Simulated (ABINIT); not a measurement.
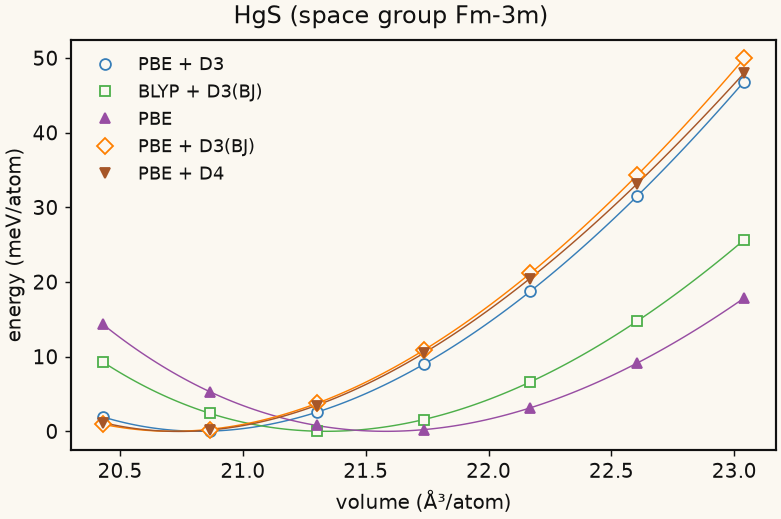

The plot gives the computed energy against volume, with one curve for each functional, for HgS (space group Fm-3m).

Calculation (ABINIT 10.8.3): plane-wave DFT, no spin polarisation; energies at scaled volumes of the given cell, shape and fractions fixed, counted from the fit's minimum, third-order Birch-Murnaghan fit. All runs: no spin polarisation.

| setting | value |
| --- | --- |
| k mesh | 8×8×8 |
| occupations | Fermi–Dirac |
| smearing width | 0.05 eV |
| potentials | JTH PAW PBE v2.0 |

Settings that differ: PBE + D3: wave cutoff 544 eV; BLYP + D3(BJ): wave cutoff 544 eV; PBE: wave cutoff 707 eV; PBE + D3(BJ): wave cutoff 544 eV; PBE + D4: wave cutoff 544 eV.

Give the values behind the plot as a table.

PBE + D3:
```
volume (Å³/atom)  energy (meV/atom)
           20.43               1.92
           20.87               0.00
           21.30               2.57
           21.74               8.98
           22.17              18.76
           22.60              31.52
           23.04              46.85
```

BLYP + D3(BJ):
```
volume (Å³/atom)  energy (meV/atom)
           20.43               9.28
           20.87               2.39
           21.30               0.03
           21.74               1.58
           22.17               6.61
           22.60              14.76
           23.04              25.63
```

PBE:
```
volume (Å³/atom)  energy (meV/atom)
           20.43              14.32
           20.87               5.30
           21.30               0.79
           21.74               0.23
           22.17               3.15
           22.60               9.13
           23.04              17.83
```

PBE + D3(BJ):
```
volume (Å³/atom)  energy (meV/atom)
           20.43               0.94
           20.87               0.24
           21.30               3.75
           21.74              10.87
           22.17              21.17
           22.60              34.33
           23.04              49.95
```

PBE + D4:
```
volume (Å³/atom)  energy (meV/atom)
           20.43               1.18
           20.87               0.23
           21.30               3.42
           21.74              10.56
           22.17              20.43
           22.60              33.20
           23.04              47.94
```

Limits of the calculation: pressures at fixed basis lie under the slope of the energies; spin-orbit coupling left out, heavy elements.

Wall-clock times with 2 atoms in the input: PBE+D3 equation of state, 1.9 min; PBE+D3(BJ) equation of state, 2.3 min; BLYP+D3(BJ) equation of state, 2.3 min; PBE equation of state, 2.7 min; PBE+D4 equation of state, 3.9 min. They ran on one thread of Arm Neoverse V1 or Arm Neoverse V2. This isn't a like-for-like benchmark. The hosts were shared, so the times are rough.
